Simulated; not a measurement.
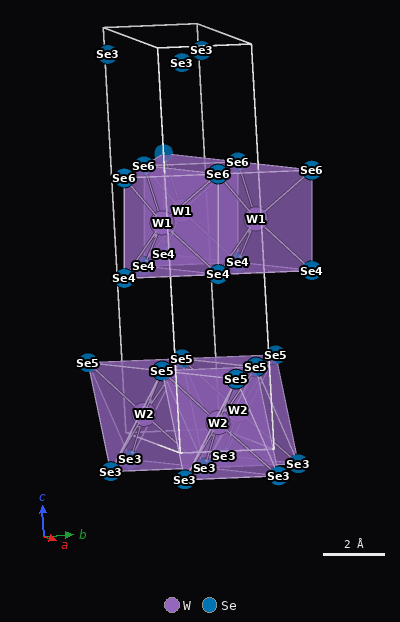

The input geometry of run A (polyhedral view of the cell 2 times as large as that of the calculation, set on its symmetry axes, seen slightly off an axis; polyhedra are completed across the faces of the cell; atoms are numbered from 1 in the order of the input). An atom can appear more than once, as a periodic image.

**Two runs on WSe₂**

System: WSe₂ (Cm, 6 atoms in the cell).
Method of run A: DFT PBEsol, scalar-relativistic, plane waves, PAW, no spin polarisation.

The structure derives from an entry of the Crystallography Open Database. Text and figures count atoms from 1; the logs count them from 0 in places.

Input file, run A:
```yaml
crystal:
  lattice:
    - [-3.2711504052, 0.0, 0.0]
    - [-1.6355752026, -2.8328993505, 0.0]
    - [-2.0446325608, -1.1804691594, 13.2206689562]
  atoms:
    - { symbol: W, position: [0.0986062233, 0.0986062233, 0.5633] }
    - { symbol: W, position: [0.6402895567, 0.6402895567, 0.0633] }
    - { symbol: Se, position: [-0.0569837983, -0.0569837983, 0.9366861811] }
    - { symbol: Se, position: [0.484699535, 0.484699535, 0.4366861811] }
    - { symbol: Se, position: [0.254196245, 0.254196245, 0.1899138189] }
    - { symbol: Se, position: [0.3791795783, 0.3791795783, 0.6899138189] }
basis:
  ecutwfc: 420
kpoints:
  mp_grid: { grid: [9, 9, 2] }
hamiltonian:
  xc: pbesol
scf:
  occupations: { method: gaussian, width: 0.05 }
output:
  forces: true
  stress: true
  eigenvalues: true
```

Launched with:
```bash
dft run input.yaml --threads 2 --pin off --max-ram 5120MiB --backend cpu --events-out ev --progress --plain --runs-dir out
```

Hardware: 2 threads of AMD EPYC (Zen 3), 64 GiB of memory available, shared host.

Output, shortened to warnings, some set-up lines, iterations and results (run A):
```
Basis set: ecut = 420 eV, 2451 PW (Γ), exchange–correlation on 48×48×180 points (8 copies of the dense FFT grid, shifted against one another)
Symmetry: 2 space group operations
k-points: 50 of 162 (time reversal used)
Initial density: superposition of atomic densities (neutral atoms: chi_scale 0, normalization atom), corrected by the library's trained network
[...]
SCF iter   1: F=—  HF=-42211.838751 eV  |F-HF|=—  |Δ(HF+E_count)|=         —  Δρ=5.78e-3  dr2=9.06e-2  ethr=1.77e-3  ⟨swp⟩=6.2  Hψ=9901  notcnv=0  defer=5
SCF iter   2: F=—  HF=-42211.846581 eV  |F-HF|=—  |Δ(HF+E_count)|=   7.83e-3  Δρ=4.64e-3  dr2=9.83e-2  ethr=9.85e-5  ⟨swp⟩=2.6  Hψ=5313  notcnv=0  defer=117
SCF iter   3: F=—  HF=-42211.845652 eV  |F-HF|=—  |Δ(HF+E_count)|=   9.29e-4  Δρ=4.24e-3  dr2=1.07e-1  ethr=9.85e-5  ⟨swp⟩=2.8  Hψ=3978  notcnv=0  defer=117
SCF iter   4: F=—  HF=-42211.832714 eV  |F-HF|=—  |Δ(HF+E_count)|=   1.29e-2  Δρ=1.44e-3  dr2=1.05e-2  ethr=9.85e-5  ⟨swp⟩=2.0  Hψ=3300  notcnv=0  defer=117
SCF iter   5: F=—  HF=-42211.831379 eV  |F-HF|=—  |Δ(HF+E_count)|=   1.33e-3  Δρ=3.59e-4  dr2=1.42e-3  ethr=1.15e-5  ⟨swp⟩=2.0  Hψ=3149  notcnv=0  defer=117
SCF iter   6: F=—  HF=-42211.831222 eV  |F-HF|=—  |Δ(HF+E_count)|=   1.57e-4  Δρ=8.38e-5  dr2=1.35e-5  ethr=1.54e-6  ⟨swp⟩=1.9  Hψ=3097  notcnv=0  defer=117
SCF iter   7: F=—  HF=-42211.831225 eV  |F-HF|=—  |Δ(HF+E_count)|=   2.33e-6  Δρ=2.62e-5  dr2=3.98e-7  ethr=1.47e-8  ⟨swp⟩=2.0  Hψ=4570  notcnv=0  defer=117
SCF iter   8: F=-42211.831225 eV  HF=-42211.831225 eV  |F-HF|=2.86e-8  |Δ(HF+E_count)|=   1.66e-7  Δρ=9.88e-6  dr2=5.65e-8  ethr=1.09e-10  ⟨swp⟩=10.2  Hψ=12428  notcnv=0
SCF 1 converged in 8 iterations: F = -42211.831225 eV  dr2 = 5.65e-8
SCF converged after 8 iterations
Free energy (F): -42211.831225 eV
Harris-Foulkes:  -42211.831225 eV  (|F-HF|=2.86e-8)
Internal energy: -42211.829869 eV  (E = F + TS)
E sigma→0 (E₀):  -42211.830547 eV
Entropy (-TS):   -0.001356 eV (-0.226 meV/atom)
Fermi energy:    13.343809 eV
--- Per-component energies (eV) ---
  E_band       = -1710.885702
  E_kinetic    = 1383.408804
  E_local      = -11783.909710  (includes V_loc(G=0)·N_el)
  E_nonlocal   = -2361.005705
  E_hartree    = 5654.901504
  E_xc         = -946.839050
  E_vxc        = -873.669069  (∫ρ·V_xc dr)
  E_paw        = -24345.028234  (= ΣΔE_a)
  E_vpaw       = 614.489636  (= ΣTr[D̂ρ^β])
  E_aug_tail   = -0.002546  (compensation charges beyond the density's cutoff)
  E_ewald      = -9817.832319
  E_core_change = 4.477386  (= ΣΔE_core)
  E_smearing   = -0.001356  (= −TS)
  E_closure    = 0.000000  (closes the sum)
  Σ components = -42211.831225   (vs F -42211.831225, Δ=0.00e0)
--- Forces (eV/Å), atoms counted from 1 ---
  atom   1  W     -0.00370879    -0.00214127    -0.00097553
  atom   2  W      3.24647289     1.87435200     3.18907919
  atom   3  Se    -3.79206073    -2.18934728    -3.46742138
  atom   4  Se    -0.00282392    -0.00163039    -0.03057631
  atom   5  Se     0.56167025     0.32428047     0.28778911
  atom   6  Se    -0.00952091    -0.00549690     0.02214273
  max |Σ_I F_I| component: 3.78e-5 eV/Å
--- Stress (GPa, compression-positive) ---
        4.721153       4.016052       9.611007
        4.016052       0.083815       5.548917
        9.611008       5.548918       7.988440
  P = ⅓ Tr σ = 4.2645 GPa (42.645 kbar)
```

The input of run B differs as follows (lines with − go, lines with + come):
```diff
-  occupations: { method: gaussian, width: 0.05 }
+  occupations: { method: fixed }
+  max_iter: 50
```

How does run B compare with run A?

The total energy of run B is 0.44 meV per atom higher, which comes with the changed settings and measures no stability. The largest force goes from 5.585 to 5.553 eV/Å. The number of SCF iterations is the same.

Output, shortened to warnings, some set-up lines, iterations and results (run B):
```
Basis set: ecut = 420 eV, 2451 PW (Γ), exchange–correlation on 48×48×180 points (8 copies of the dense FFT grid, shifted against one another)
Symmetry: 2 space group operations
k-points: 50 of 162 (time reversal used)
Initial density: superposition of atomic densities (neutral atoms: chi_scale 0, normalization atom), corrected by the library's trained network
[...]
SCF iter   1: F=—  HF=-42211.836946 eV  |F-HF|=—  |Δ(HF+E_count)|=         —  Δρ=5.95e-3  dr2=9.46e-2  ethr=1.77e-3  ⟨swp⟩=5.0  Hψ=8580  notcnv=0  defer=385
SCF iter   2: F=—  HF=-42211.828717 eV  |F-HF|=—  |Δ(HF+E_count)|=   8.23e-3  Δρ=2.94e-3  dr2=9.05e-3  ethr=1.03e-4  ⟨swp⟩=2.0  Hψ=3507  notcnv=0  defer=390
SCF iter   3: F=—  HF=-42211.828392 eV  |F-HF|=—  |Δ(HF+E_count)|=   3.25e-4  Δρ=1.65e-3  dr2=2.64e-3  ethr=9.84e-6  ⟨swp⟩=2.0  Hψ=3375  notcnv=0  defer=400
SCF iter   4: F=—  HF=-42211.828588 eV  |F-HF|=—  |Δ(HF+E_count)|=   1.96e-4  Δρ=7.43e-4  dr2=5.88e-4  ethr=2.87e-6  ⟨swp⟩=2.5  Hψ=4614  notcnv=0  defer=377
SCF iter   5: F=—  HF=-42211.828574 eV  |F-HF|=—  |Δ(HF+E_count)|=   1.36e-5  Δρ=1.75e-4  dr2=6.48e-5  ethr=6.39e-7  ⟨swp⟩=2.1  Hψ=3812  notcnv=0  defer=212
SCF iter   6: F=—  HF=-42211.828580 eV  |F-HF|=—  |Δ(HF+E_count)|=   5.40e-6  Δρ=5.36e-5  dr2=6.96e-6  ethr=7.04e-8  ⟨swp⟩=2.1  Hψ=3425  notcnv=0  defer=117
SCF iter   7: F=—  HF=-42211.828580 eV  |F-HF|=—  |Δ(HF+E_count)|=   6.16e-7  Δρ=2.24e-5  dr2=8.85e-7  ethr=7.56e-9  ⟨swp⟩=2.0  Hψ=4588  notcnv=0  defer=117
SCF iter   8: F=-42211.828581 eV  HF=-42211.828581 eV  |F-HF|=5.02e-8  |Δ(HF+E_count)|=   6.51e-7  Δρ=6.26e-6  dr2=5.99e-8  ethr=1.09e-10  ⟨swp⟩=10.2  Hψ=14069  notcnv=0
SCF 1 converged in 8 iterations: F = -42211.828581 eV  dr2 = 5.99e-8
SCF converged after 8 iterations
Free energy (F): -42211.828581 eV
Harris-Foulkes:  -42211.828581 eV  (|F-HF|=5.02e-8)
Internal energy: -42211.828581 eV  (E = F + TS)
E sigma→0 (E₀):  -42211.828581 eV
Fermi energy:    13.374724 eV
--- Per-component energies (eV) ---
  E_band       = -1710.905120
  E_kinetic    = 1383.408113
  E_local      = -11783.884072  (includes V_loc(G=0)·N_el)
  E_nonlocal   = -2361.007083
  E_hartree    = 5654.874654
  E_xc         = -946.836391
  E_vxc        = -873.665947  (∫ρ·V_xc dr)
  E_paw        = -24345.026324  (= ΣΔE_a)
  E_vpaw       = 614.494974  (= ΣTr[D̂ρ^β])
  E_aug_tail   = -0.002546  (compensation charges beyond the density's cutoff)
  E_ewald      = -9817.832319
  E_core_change = 4.477386  (= ΣΔE_core)
  E_smearing   = -0.000000  (= −TS)
  E_closure    = -0.000000  (closes the sum)
  Σ components = -42211.828581   (vs F -42211.828581, Δ=0.00e0)
--- Forces (eV/Å), atoms counted from 1 ---
  atom   1  W     -0.00307736    -0.00177671    -0.00703419
  atom   2  W      3.20553273     1.85071519     3.21070586
  atom   3  Se    -3.74404752    -2.16162684    -3.48456243
  atom   4  Se    -0.00298073    -0.00172093    -0.02666708
  atom   5  Se     0.55365391     0.31965223     0.28313733
  atom   6  Se    -0.00907798    -0.00524117     0.02444979
  max |Σ_I F_I| component: 2.93e-5 eV/Å
--- Stress (GPa, compression-positive) ---
        4.640137       3.907954       9.491913
        3.907954       0.127620       5.480159
        9.491913       5.480158       8.009439
  P = ⅓ Tr σ = 4.2591 GPa (42.591 kbar)
```

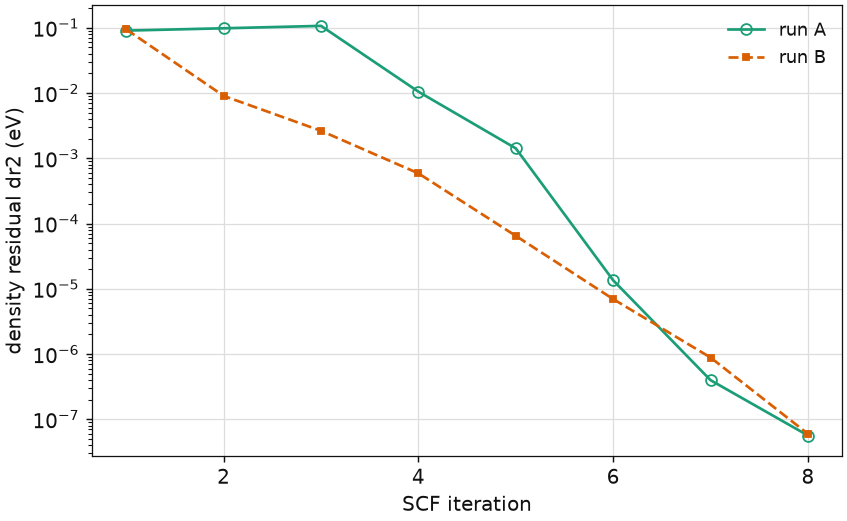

Convergence of the two runs: density residual dr2 against the SCF iteration. Run A takes 8 iterations in all, and run B takes 8.

The two runs side by side:

```tsv
quantity	run A	run B
outcome	converged	converged
free energy per atom (eV)	−7035.3052	−7035.3048
gap on the mesh (eV)	0.00	0.00
pressure (GPa)	4.26	4.26
largest force (eV/Å)	5.585	5.553
SCF iterations	8	8
irreducible k-points	50	50
plane waves at Γ	2451	2451
wall time (shared host)	17 s	20 s
```

For run A: Spin–orbit coupling is left out, which matters for W. For run B: A setting was made wrong on purpose: fixed occupations whatever the gap (`scf.occupations`). It hardly changed the energy here: the run converged to that of the sound run within 1 meV per atom. Warnings: filled and empty bands overlap.
